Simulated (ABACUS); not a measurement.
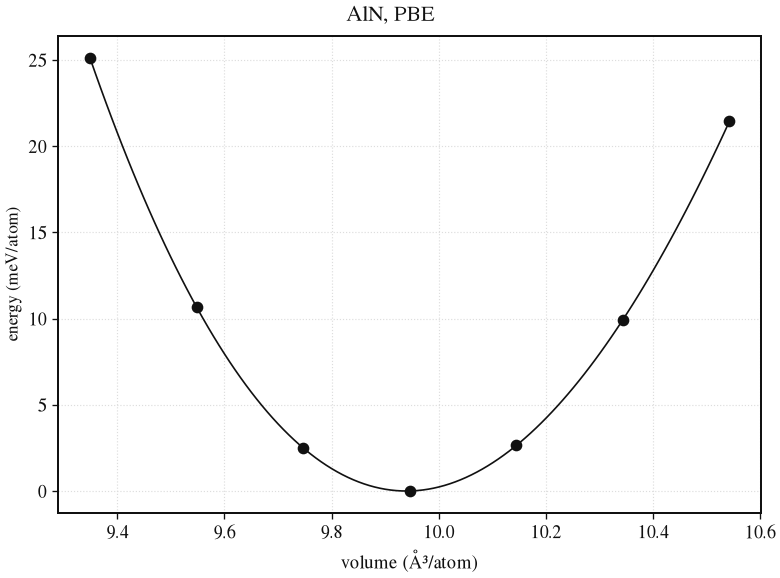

The picture above shows the energy against volume for AlN, space group P6_3/mmc (No. 194).

The given structure:
```
CELL_PARAMETERS angstrom
3.31212 0.00000 0.00000
-1.65606 2.86838 0.00000
0.00000 0.00000 4.18756
ATOMIC_POSITIONS crystal
Al 0.66667 0.33333 0.25000
Al 0.33333 0.66667 0.75000
N 0.66667 0.33333 0.75000
N 0.33333 0.66667 0.25000
```

Computed with ABACUS 3.10.1: DFT in plane waves or numerical atomic orbitals with pseudopotentials, no spin polarisation; energies at scaled volumes of the given cell, shape and fractions fixed, counted from the fit's minimum, third-order Birch-Murnaghan fit. Level: PBE.

- k mesh: 9×9×7
- occupations: Fermi–Dirac
- smearing width: 0.05 eV
- potentials: PseudoDojo NC SR 0.4.1 PBE standard
- wave cutoff: 1143 eV
- density cutoff: 4572 eV
- program settings: basis pw

From this curve and the settings, what does the calculation give for the pressure at the same points?

The pressure falls from 14.30 GPa at volume 9.35 Å³/atom to −10.86 GPa at 10.54 Å³/atom, and changes sign near 9.94 Å³/atom.

```json
{"volume (Å³/atom)": "9.35", "pressure (GPa)": "14.30"}
{"volume (Å³/atom)": "9.55", "pressure (GPa)": "9.00"}
{"volume (Å³/atom)": "9.75", "pressure (GPa)": "4.21"}
{"volume (Å³/atom)": "9.95", "pressure (GPa)": "-0.14"}
{"volume (Å³/atom)": "10.14", "pressure (GPa)": "-4.07"}
{"volume (Å³/atom)": "10.34", "pressure (GPa)": "-7.64"}
{"volume (Å³/atom)": "10.54", "pressure (GPa)": "-10.86"}
```

Note: the atomic fractions, and in a volume scan the shape, are frozen while scaling, which makes layered, chain and framework solids too stiff.

Timing: 8 timed runs behind this (PBE equation of state; inputs of 4 atoms) took 9.6 to 97 s of wall time each (median 17 s), on 4 MPI ranks of AMD EPYC 7R13 (Zen 3). Launch command: `OMP_NUM_THREADS=1 mpirun -np 4 abacus > log`. The hosts were shared, so the times are rough.
